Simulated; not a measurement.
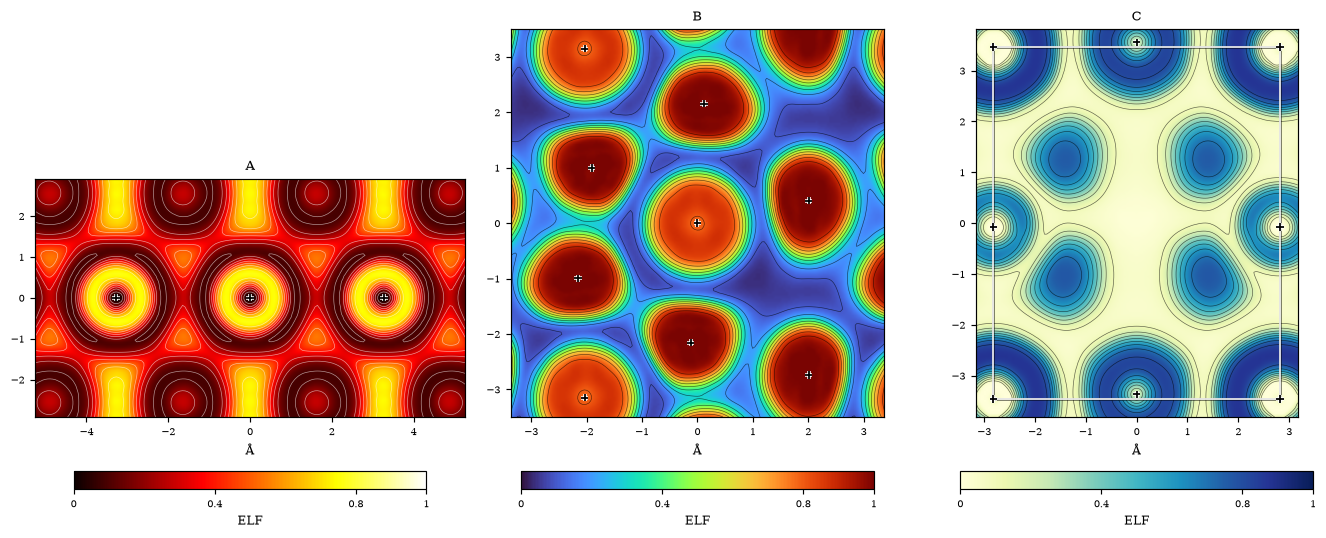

The electron localisation function of 3 systems, each on a plane through atoms (crosses mark nuclei in the plane).

Level of theory: DFT PBEsol, scalar-relativistic, plane waves, PAW.

System 1: LuH3, the (010) plane of the conventional cell. Space group P-3c1; a cell that goes back to a database of computed crystals (as listed there, or changed since), not necessarily the ambient phase.

```xyz
24
Lattice="6.0435 0.0000 0.0000 -3.0218 5.2338 0.0000 0.0000 0.0000 6.2949" Properties=species:S:1:pos:R:3 pbc="T T T"
Lu    4.0113    0.0000    1.5737
Lu    1.0161    1.7600    1.5737
Lu   -2.0056    3.4738    1.5737
Lu    2.0056    3.4738    4.7212
Lu   -1.0161    1.7600    4.7212
Lu    2.0322    0.0000    4.7212
H    -0.9915    5.0923    2.5673
H     1.8841    3.5463    2.5673
H    -0.8926    1.8290    2.5673
H     0.8926    1.8290    5.7147
H    -1.8841    3.5463    5.7147
H     0.9915    5.0923    5.7147
H     4.0132    0.1415    3.7277
H     1.1377    1.6875    3.7277
H     3.9143    3.4048    3.7277
H     2.1292    3.4048    0.5802
H     4.9058    1.6875    0.5802
H     2.0303    0.1415    0.5802
H     0.0000    0.0000    1.5737
H     0.0000    0.0000    4.7212
H     3.0218    1.7446    1.9796
H     3.0218    1.7446    5.1270
H     0.0000    3.4892    4.3154
H     0.0000    3.4892    1.1679
```

System 2: BaTiO3, the (100) plane of the conventional cell. Space group R3m; computed without spin polarisation.

System 3: Sc, the (100) plane of the conventional cell. Space group P6₃/mmc.

```xyz
2
Lattice="3.2740 0.0000 0.0000 -1.6370 2.8354 0.0000 0.0000 0.0000 5.1284" Properties=species:S:1:pos:R:3 pbc="T T T"
Sc    0.0000    1.8903    1.2821
Sc    1.6370    0.9451    3.8463
```

### Match each panel to its system.

Panel A is system 3, Sc: the plane holds Sc. Sc–Sc (3.27 Å): the ELF is about 0.30 at the midpoint (no localised pair shows between them). Panel B is system 1, LuH3: the plane holds Lu and H. Lu–H (2.05 Å): the ELF climbs to about 1 towards the hydrogen. Panel C is system 2, BaTiO3: the plane holds Ba, Ti and O.

Wall-clock times: PBEsol cell relaxation (2 runs, 2 to 24 atoms), 19 to 35 s each on 1 to 8 threads; PBEsol single point (5 atoms), 33 s on 2 threads. They ran on various Arm Neoverse and Intel Xeon processors. Launch command of the longest: `dft run input.yaml --threads 8 --pin off --max-ram 22528MiB --backend cpu --events-out ev --progress --plain --runs-dir out`. Each time covers all that its run computed. The hosts were shared, and the program was a development build.
